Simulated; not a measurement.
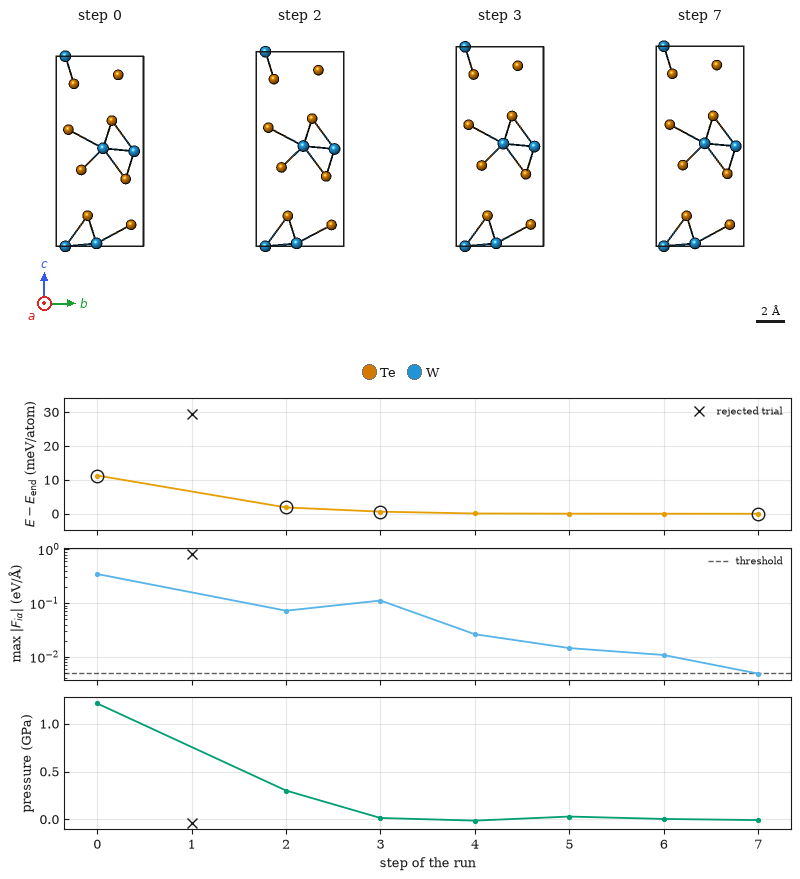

Frames of a relaxation of a crystal of Te₂W (built on the measured structure type), marked on the history of the run. The picture is a ball-and-stick view of the cell of the calculation, seen along the a axis.

Level of theory: DFT, r2SCAN+rVV10, plane waves, PAW.

Input
```yaml
crystal:
  lattice:
    - [3.4876867745, 0.0, 0.0]
    - [0.0, 6.2654107737, 0.0]
    - [0.0, 0.0, 13.6257226332]
  atoms:
    - { symbol: Te, position: [0.5, 0.7112490725, 0.9013446057] }
    - { symbol: Te, position: [0.0, 0.2887509275, 0.4013446057] }
    - { symbol: Te, position: [0.0, 0.6388588114, 0.6610065966] }
    - { symbol: Te, position: [0.5, 0.3611411886, 0.1610065966] }
    - { symbol: Te, position: [0.5, 0.141601314, 0.613188821] }
    - { symbol: Te, position: [0.0, 0.858398686, 0.113188821] }
    - { symbol: Te, position: [0.0, 0.204478099, 0.8538298573] }
    - { symbol: Te, position: [0.5, 0.795521901, 0.3538298573] }
    - { symbol: W, position: [0.0, 0.4624060886, 0.0152696032] }
    - { symbol: W, position: [0.5, 0.5375939114, 0.5152696032] }
    - { symbol: W, position: [0.5, 0.1067141494, -0.0004394838] }
    - { symbol: W, position: [0.0, 0.8932858506, 0.4995605162] }
kpoints:
  mp_grid: { grid: [6, 4, 2] }
hamiltonian:
  xc: r2scan
  dispersion: rvv10
scf:
  occupations: { method: fermi_dirac, width: 0.02 }
relax:
  f_tol: 0.005
  cell: {}
```

Run as
```bash
dft run input.yaml --threads 4 --pin off --max-ram 7372MiB --backend cpu --events-out ev --progress --plain --runs-dir out
```

> Describe the path.

The run was cut off at its time limit before it had confirmed the relaxation, so the last structure need not be the relaxed one. The largest moves relative to the cell, 0.17 Å, are those of Te7 and Te8. Te8 goes along [0 2 1]. Largest moves by element: Te 0.17 Å, W 0.11 Å. The drawn cell changes as follows: a 3.488 → 3.506 Å (+0.5 %), b 6.265 → 6.283 Å (+0.3 %), c 13.626 → 14.329 Å (+5.2 %); the volume changes by +6.0 %. Near-neighbour distances that change, for instance: Te1–W11 2.816 → 2.834 Å, Te7–W9 2.730 → 2.717 Å, Te3–W10 2.718 → 2.709 Å, W10–W12 2.838 → 2.846 Å. The space group stays Pmn2_1 (No. 31). After 6 accepted moves (7 points after the start) the energy has fallen by 11.3 meV per atom. The largest force component goes from 0.35 to 0.0049 eV/Å. The pressure goes from 1.21 to −0.01 GPa. The line search rejected the trial step at point 1 of the run, counted from 0. The run took 7.6 min on 4 threads of Arm Neoverse V1, on a shared host, peak memory 2.1 GiB. From step 0 to 2: Te atoms move most (0.07 Å), volume +3.8 %, energy −9.4 meV per atom. From step 2 to 3: Te atoms move most (0.04 Å), volume +1.4 %, energy −1.2 meV per atom. From step 3 to 7: Te atoms move most (0.09 Å), volume +0.7 %, energy −0.6 meV per atom.

```csv
step,"E − E(0), meV/atom","largest force component, eV/Å","pressure, GPa","volume, Å³/atom",note
0,0.00,0.3477,1.21,24.812,
1,18.23,0.8340,-0.04,27.424,rejected
2,-9.43,0.0723,0.30,25.753,
3,-10.67,0.1117,0.01,26.113,
4,-11.21,0.0264,-0.01,26.240,
5,-11.26,0.0146,0.03,26.268,
6,-11.28,0.0108,0.00,26.289,
7,-11.30,0.0049,-0.01,26.300,
```
